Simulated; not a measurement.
Consider Ir.

```cif
data_structure
_symmetry_space_group_name_H-M 'P 1'
_symmetry_Int_Tables_number 1
_cell_length_a 2.7096
_cell_length_b 2.7096
_cell_length_c 3.9012
_cell_angle_alpha 90.000
_cell_angle_beta 90.000
_cell_angle_gamma 90.000
_cell_volume 28.64
loop_
_atom_site_label
_atom_site_type_symbol
_atom_site_fract_x
_atom_site_fract_y
_atom_site_fract_z
_atom_site_occupancy
Ir1 Ir 0.00000 0.00000 0.00000 1
Ir2 Ir 0.50000 0.50000 0.50000 1
```

Space group I4/mmm; a structure from a database of computed crystals, not necessarily the ambient phase; changed on purpose from its base cell (biaxial strain in the a-b plane, c and atoms relaxed: -1.0 %); computed pressure about 4 GPa in this cell; computed without spin polarisation.

Method: DFT PBE, scalar-relativistic, plane waves, PAW.

**Predict the valence pseudo-density and electron localisation function between the atoms.**

Ir–Ir (2.71 Å): ρ at the midpoint is about 0.45 e/Å³; the ELF is about 0.35 at the midpoint.

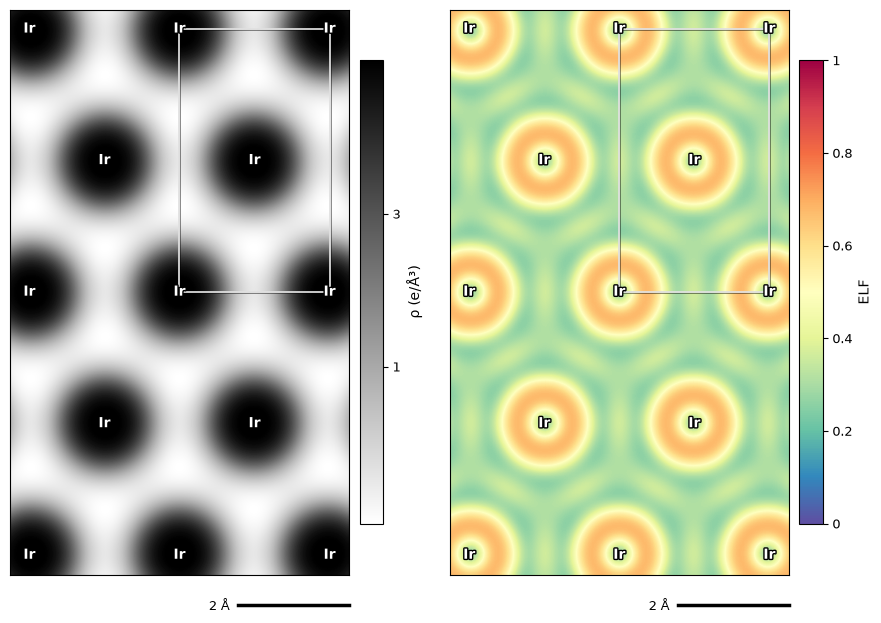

Computed valence pseudo-density and electron localisation function on the (101) plane of the conventional cell, in this order. 

The PBE cell relaxation behind this (2 atoms in its input) took 57 s on one thread of AMD EPYC 7R43 (Zen 3), with a peak memory of 0.55 GiB. Launch command: `dft run input.yaml --threads 1 --pin off --max-ram 2560MiB --backend cpu --events-out ev --progress --plain --runs-dir out`. The host was shared, so the time is rough. The program was a development build.
